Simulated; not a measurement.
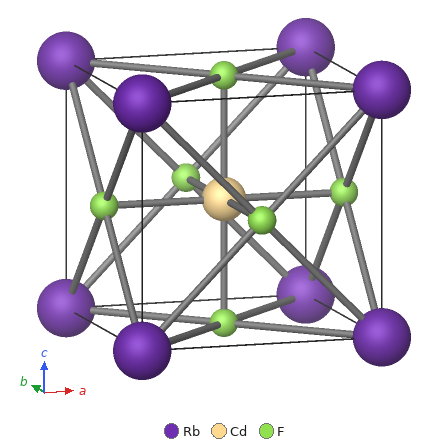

System: RbCdF₃, space group Pm-3m (No. 221). The picture shows the conventional cell.

Input of the run:
```
crystal:
  lattice:
    - [4.4110221691, 0.0, 0.0]
    - [0.0, 4.4110221691, 0.0]
    - [0.0, 0.0, 4.4110221691]
  atoms:
    - { symbol: Rb, position: [0.0, 0.0, 0.0] }
    - { symbol: Cd, position: [0.5, 0.5, 0.5] }
    - { symbol: F, position: [0.0, 0.5, 0.5] }
    - { symbol: F, position: [0.5, 0.0, 0.5] }
    - { symbol: F, position: [0.5, 0.5, 0.0] }
kpoints:
  mp_grid: { grid: [6, 6, 6] }
hamiltonian:
  xc: pbesol
scf:
  occupations: { method: fixed }
phonons:
  method: dfpt
  dielectric: true
  qpoints: [[0, 0, 0]]
  rigid_motions: translations
```

Run as:
```bash
dft run input.yaml --threads 4 --pin off --max-ram 5529MiB --backend cpu --events-out ev --progress --plain --runs-dir out
```

Computed with an electronic-structure code: perturbation theory at the zone centre of a relaxed insulator, optical modes (intensities summed over a level), dielectric tensors and Born charges, a negative frequency is imaginary, spin-unpolarised plane waves. Level: PBEsol.

- periodic directions: 3
- potentials: PAW
- wave cutoff: 420 eV
- k mesh: 6×6×6

Predict the infrared spectrum of the zone-centre phonons.

The strongest infrared line is at 406.3 cm⁻¹, followed by 123.8 (53 % of it) and 56.1 (33 % of it).

```json
{"frequency (cm⁻¹)": "56.1", "degeneracy": "3", "infrared ((debye/Å)²/amu)": "3.96"}
{"frequency (cm⁻¹)": "78.6", "degeneracy": "3", "infrared ((debye/Å)²/amu)": "0"}
{"frequency (cm⁻¹)": "123.8", "degeneracy": "3", "infrared ((debye/Å)²/amu)": "6.42"}
{"frequency (cm⁻¹)": "406.3", "degeneracy": "3", "infrared ((debye/Å)²/amu)": "12"}
```

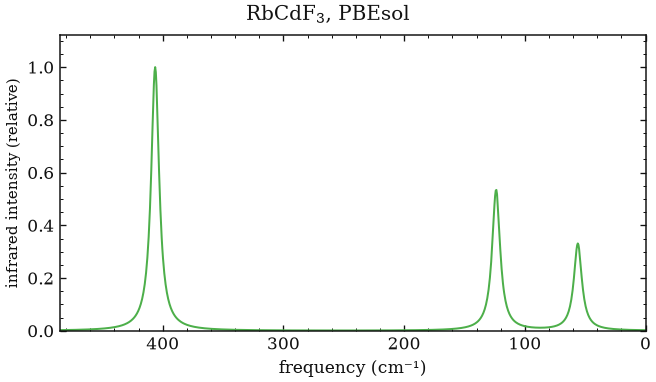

Lines are broadened by Lorentzians of 8 cm⁻¹ full width; the spectrum is scaled to its strongest line. These are zero-field (TO) frequencies; inactive modes don't show.

The PBEsol phonon run behind this took 31 s of wall time on 4 threads of Arm Neoverse V2, with a peak memory of 1.1 GiB. The host was shared, so the time is rough. The program was a development build.
